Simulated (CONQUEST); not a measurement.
# BN: density-of-states run

The run: density-of-states run of BN (slab, 16 atoms in the cell). Method and program: Kohn-Sham DFT of a periodic cell, PBEsol, PseudoDojo NC PBEsol, no spin polarisation (CONQUEST 1.3).

The structure derives from an entry of the Crystallography Open Database. The run did not end well.

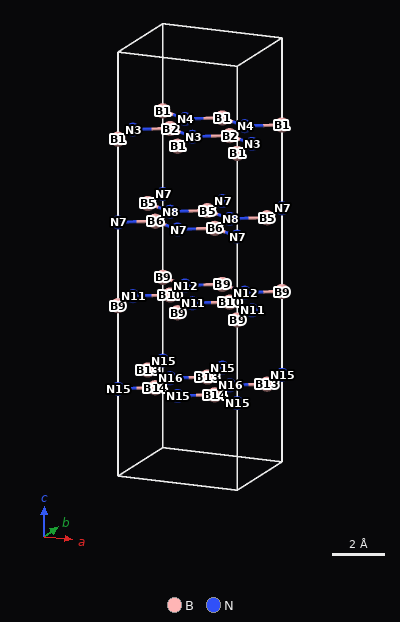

*The structure (ball-and-stick view of the 2 × 1 repeat of the cell, with the vacuum cut short, seen slightly off an axis; atoms are numbered from 1 in the order of the input). An atom can appear more than once, as a periodic image.*

Near neighbours in the periodic cell (some may lie outside the picture): B has 3 N at 1.45 Å; N has 3 B at 1.45 Å.

Input:
```
IO.Title BN
IO.Coordinates coords.dat
IO.FractionalAtomicCoords T
IO.Iprint 2
IO.Iprint_init 1
General.NumberOfSpecies 2
General.PseudopotentialType hamann
AtomMove.TypeOfRun static
AtomMove.FullStress T
Grid.GridCutoff 120
DM.SolutionMethod diagon
Diag.MPMesh T
Diag.GammaCentred T
Diag.MPMeshX 5
Diag.MPMeshY 3
Diag.MPMeshZ 1
Diag.kT 0.00036749
minE.SCTolerance 1e-8
Diag.SmearingType 1
Diag.MPOrder 1
SC.MaxIters 100
IO.AtomChargeOutput T
SC.KerkerPreCondition T
SC.KerkerFactor 0.3
SC.LinearMixingFactor 0.3
General.PartitionMethod Hilbert
SC.AbsResidual T
IO.writeDOS T
IO.write_proj_DOS T
IO.DumpChargeDensity T
IO.DumpESPot T
%block ChemicalSpeciesLabel
1 10.810 B
2 14.010 N
%endblock
```

Command:
```bash
OMP_NUM_THREADS=1 Conquest
```

What the program printed:
```
Simulation cell dimensions:     4.7432 a0 x     8.2155 a0 x    47.3093 a0

      Atomic coordinates (a0)
         Atom         X         Y         Z  Species
            1    0.0000    0.0000   33.1363        1
            2    2.3716    4.1077   33.1363        1
            3    0.0000    2.7385   33.1363        2
            4    2.3716    6.8462   33.1363        2
            5    0.0000    5.4770   26.8152        1
            6    2.3716    1.3692   26.8152        1
            7    0.0000    0.0000   26.8152        2
            8    2.3716    4.1077   26.8152        2
            9    0.0000    0.0000   20.4941        1
           10    2.3716    4.1077   20.4941        1
           11    0.0000    2.7385   20.4941        2
           12    2.3716    6.8462   20.4941        2
           13    0.0000    5.4770   14.1729        1
           14    2.3716    1.3692   14.1729        1
           15    0.0000    0.0000   14.1729        2
           16    2.3716    4.1077   14.1729        2

         Monkhorst-Pack mesh:   5 x   3 x   1 gamma-centred
        This calculation includes non-local pseudopotentials,
         with a maximum core radius of      6.81425162

    Job title: BN
    Job to be run: static calculation

    Ground state search:
      Support functions represented with PAO basis
      1:1 PAO to SF mapping
      Non-spin-polarised electrons
      Solving for the K matrix using diagonalisation
      Using order  1 Methfessel-Paxton smearing

    Integration grid size:     24 x   48 x  240

    Integration grid spacing:  0.198 a0 x 0.171 a0 x 0.197 a0

    Number of species:  2
    --------------------------------------------------------
    |   #  mass (au)  Charge (e)  SF Rad (a0)  NSF  Label  |
    --------------------------------------------------------
    |   1     10.810       3.000        7.115    9  B      |
    |   2     14.010       5.000        5.731    9  N      |
    --------------------------------------------------------
          SCF tolerance:                 0.00000001
          SCF iterations:               100

    LibXC version:  6. 2. 2
    Using the GGA functional Perdew, Burke & Ernzerhof SOL
    Using the GGA functional Perdew, Burke & Ernzerhof SOL

           radial cut-off to be used is taken to be max PAO cut-off radius for this species:    6.814252

           greatest ang. mom. for making density from PAOs:  2

           radial cut-off to be used is taken to be max PAO cut-off radius for this species:    5.483972

           greatest ang. mom. for making density from PAOs:  2
    Minimum blocs/proc is     4320. Maximum blocs/proc is     4320
    set_atom_dens: In set_atomic_density, electrons :      64.000000000000
 matrix_size & matrix_size_padH =          144         144

    Screened ion int: energy:     -70.578132212323 Ha

    new_SC_potl: Starting.  Tolerance:  0.10000E-07

    PulayMixSC: Starting Pulay mixing, A_up =  0.300 A_dn =  0.300
    PulayMixSC: Spin non-polarised calculation.
    PulayMixSC: with Kerker preconditioning, q0 =  0.300
          Harris-Foulkes Energy            :      -106.670038646601199 Ha
          GroundState Energy (kT --> 0)    :      -106.670036752645657 Ha
          Free Energy (E-TS)               :      -106.670035805667879 Ha
          DFT Total Energy                 :      -106.152614961776393 Ha
          Total number of electrons        :        64.000000000002530
    PulayMixSC: Pulay iteration     1 residual:              0.10999E+02
          Harris-Foulkes Energy            :      -106.562081755249523 Ha
          GroundState Energy (kT --> 0)    :      -106.562079861204182 Ha
          Free Energy (E-TS)               :      -106.562078914181512 Ha
          DFT Total Energy                 :      -106.299989400384078 Ha
          Total number of electrons        :        64.000008819253438
    PulayMixSC: Pulay iteration     2 residual:              0.13136E+00
          Harris-Foulkes Energy            :      -106.454568195148056 Ha
          GroundState Energy (kT --> 0)    :      -106.454566301456580 Ha
          Free Energy (E-TS)               :      -106.454565354610850 Ha
          DFT Total Energy                 :      -106.441539805627869 Ha
          Total number of electrons        :        64.000029344779435
    PulayMixSC: Pulay iteration     3 residual:              0.50746E-01
          Harris-Foulkes Energy            :      -106.447236591609183 Ha
          GroundState Energy (kT --> 0)    :      -106.447234698025639 Ha
          Free Energy (E-TS)               :      -106.447233751233867 Ha
          DFT Total Energy                 :      -106.442521410697935 Ha
          Total number of electrons        :        64.000030532721041
    PulayMixSC: Pulay iteration     4 residual:              0.18741E-01
          Harris-Foulkes Energy            :      -106.445782012397189 Ha
          GroundState Energy (kT --> 0)    :      -106.445780118117909 Ha
          Free Energy (E-TS)               :      -106.445779170978270 Ha
          DFT Total Energy                 :      -106.443455790667684 Ha
          Total number of electrons        :        64.000031444980877
    PulayMixSC: Pulay iteration     5 residual:              0.14000E-01
          Harris-Foulkes Energy            :      -106.444628488918454 Ha
          GroundState Energy (kT --> 0)    :      -106.444626594922937 Ha
          Free Energy (E-TS)               :      -106.444625647925179 Ha
          DFT Total Energy                 :      -106.443698894002381 Ha
          Total number of electrons        :        64.000035037560181
    PulayMixSC: Pulay iteration     6 residual:              0.71464E-02
          Harris-Foulkes Energy            :      -106.444395211920366 Ha
          GroundState Energy (kT --> 0)    :      -106.444393318309480 Ha
          Free Energy (E-TS)               :      -106.444392371504037 Ha
          DFT Total Energy                 :      -106.443691102702573 Ha
          Total number of electrons        :        64.000031344087844
    PulayMixSC: Pulay iteration     7 residual:              0.39496E-02
          Harris-Foulkes Energy            :      -106.444326104402734 Ha
          GroundState Energy (kT --> 0)    :      -106.444324210516072 Ha
          Free Energy (E-TS)               :      -106.444323263572741 Ha
          DFT Total Energy                 :      -106.443736604242503 Ha
          Total number of electrons        :        64.000030777074613
    PulayMixSC: Pulay iteration     8 residual:              0.29428E-02
          Harris-Foulkes Energy            :      -106.444312503353473 Ha
          GroundState Energy (kT --> 0)    :      -106.444310609652646 Ha
          Free Energy (E-TS)               :      -106.444309662802226 Ha
          DFT Total Energy                 :      -106.443735271121781 Ha
          Total number of electrons        :        64.000031247194300
    PulayMixSC: Pulay iteration     9 residual:              0.25996E-02
          Harris-Foulkes Energy            :      -106.444266799751830 Ha
          GroundState Energy (kT --> 0)    :      -106.444264905558569 Ha
          Free Energy (E-TS)               :      -106.444263958461931 Ha
          DFT Total Energy                 :      -106.443727930883895 Ha
          Total number of electrons        :        64.000031920595745
    PulayMixSC: Pulay iteration    10 residual:              0.18015E-02
          Harris-Foulkes Energy            :      -106.444206741464612 Ha
          GroundState Energy (kT --> 0)    :      -106.444204847266178 Ha
          Free Energy (E-TS)               :      -106.444203900166968 Ha
          DFT Total Energy                 :      -106.443740998838848 Ha
          Total number of electrons        :        64.000037232015345
[... 81 further cycles ...]
    PulayMixSC: Pulay iteration    91 residual:              0.33255E-05
          Harris-Foulkes Energy            :      -106.444017595912698 Ha
          GroundState Energy (kT --> 0)    :      -106.444015702096550 Ha
          Free Energy (E-TS)               :      -106.444014755188491 Ha
          DFT Total Energy                 :      -106.444017649818505 Ha
          Total number of electrons        :        64.000033670756153
    PulayMixSC: Pulay iteration    92 residual:              0.17807E-05
          Harris-Foulkes Energy            :      -106.444017559481480 Ha
          GroundState Energy (kT --> 0)    :      -106.444015665693684 Ha
          Free Energy (E-TS)               :      -106.444014718799778 Ha
          DFT Total Energy                 :      -106.444017609567766 Ha
          Total number of electrons        :        64.000033762606535
    PulayMixSC: Pulay iteration    93 residual:              0.16491E-05
          Harris-Foulkes Energy            :      -106.444017552534376 Ha
          GroundState Energy (kT --> 0)    :      -106.444015658757934 Ha
          Free Energy (E-TS)               :      -106.444014711869713 Ha
          DFT Total Energy                 :      -106.444017593428100 Ha
          Total number of electrons        :        64.000032229146640
    PulayMixSC: Pulay iteration    94 residual:              0.13935E-05
          Harris-Foulkes Energy            :      -106.444017935410358 Ha
          GroundState Energy (kT --> 0)    :      -106.444016041372095 Ha
          Free Energy (E-TS)               :      -106.444015094352963 Ha
          DFT Total Energy                 :      -106.444017966087884 Ha
          Total number of electrons        :        64.000031609866483
    PulayMixSC: Pulay iteration    95 residual:              0.11269E-05
          Harris-Foulkes Energy            :      -106.444017912784062 Ha
          GroundState Energy (kT --> 0)    :      -106.444016018764813 Ha
          Free Energy (E-TS)               :      -106.444015071755175 Ha
          DFT Total Energy                 :      -106.444017939036527 Ha
          Total number of electrons        :        64.000032519115393
    PulayMixSC: Pulay iteration    96 residual:              0.10318E-05
          Harris-Foulkes Energy            :      -106.444017771667760 Ha
          GroundState Energy (kT --> 0)    :      -106.444015877752690 Ha
          Free Energy (E-TS)               :      -106.444014930795149 Ha
          DFT Total Energy                 :      -106.444017790764960 Ha
          Total number of electrons        :        64.000034918944579
    PulayMixSC: Pulay iteration    97 residual:              0.86002E-06
          Harris-Foulkes Energy            :      -106.444017282572247 Ha
          GroundState Energy (kT --> 0)    :      -106.444015389002999 Ha
          Free Energy (E-TS)               :      -106.444014442218375 Ha
          DFT Total Energy                 :      -106.444017298560752 Ha
          Total number of electrons        :        64.000034530125518
    PulayMixSC: Pulay iteration    98 residual:              0.77221E-06
          Harris-Foulkes Energy            :      -106.444017474865007 Ha
          GroundState Energy (kT --> 0)    :      -106.444015581165132 Ha
          Free Energy (E-TS)               :      -106.444014634315209 Ha
          DFT Total Energy                 :      -106.444017484478820 Ha
          Total number of electrons        :        64.000032529570305
    PulayMixSC: Pulay iteration    99 residual:              0.65155E-06
          Harris-Foulkes Energy            :      -106.444017838423349 Ha
          GroundState Energy (kT --> 0)    :      -106.444015944473307 Ha
          Free Energy (E-TS)               :      -106.444014997498286 Ha
          DFT Total Energy                 :      -106.444017840553613 Ha
          Total number of electrons        :        64.000029121080217
    PulayMixSC: Pulay iteration   100 residual:              0.46608E-06
          ********** LateSC **********
  Error in process    1
  lateSC: too many iterations:        100       100

MPI_ABORT
```

File coords.dat:
```
    4.7432094926     0.0000000000     0.0000000000
    0.0000000000     8.2154798325     0.0000000000
    0.0000000000     0.0000000000    47.3092935300
16
  0.0000000000   0.0000000000   0.7004194130 1 T T T
  0.5000000000   0.5000000000   0.7004194130 1 T T T
  0.0000000000   0.3333333330   0.7004194130 2 T T T
  0.5000000000   0.8333333330   0.7004194130 2 T T T
  0.0000000000   0.6666666670   0.5668064710 1 T T T
  0.5000000000   0.1666666670   0.5668064710 1 T T T
  0.0000000000   0.0000000000   0.5668064710 2 T T T
  0.5000000000   0.5000000000   0.5668064710 2 T T T
  0.0000000000   0.0000000000   0.4331935290 1 T T T
  0.5000000000   0.5000000000   0.4331935290 1 T T T
  0.0000000000   0.3333333330   0.4331935290 2 T T T
  0.5000000000   0.8333333330   0.4331935290 2 T T T
  0.0000000000   0.6666666670   0.2995805870 1 T T T
  0.5000000000   0.1666666670   0.2995805870 1 T T T
  0.0000000000   0.0000000000   0.2995805870 2 T T T
  0.5000000000   0.5000000000   0.2995805870 2 T T T
```

What the run reported:

| quantity | value |
| --- | --- |
| outcome | not converged |
| hardware | 1 thread of AMD EPYC (Zen 3), 24 GiB of memory available, shared host |
| wall time | 4.7 min |
| peak memory | 0.83 GiB |

What went wrong:

Settings chosen away from the usual ones: General.PartitionMethod set to Hilbert; SC.AbsResidual set to T; minE.SCTolerance set to 1e-8. The run did not converge. Its last values are not results. Further notes kept with the run: Error: lateSC: too many iterations:        100       100. Points of doubt noted for this run: small atomic basis.
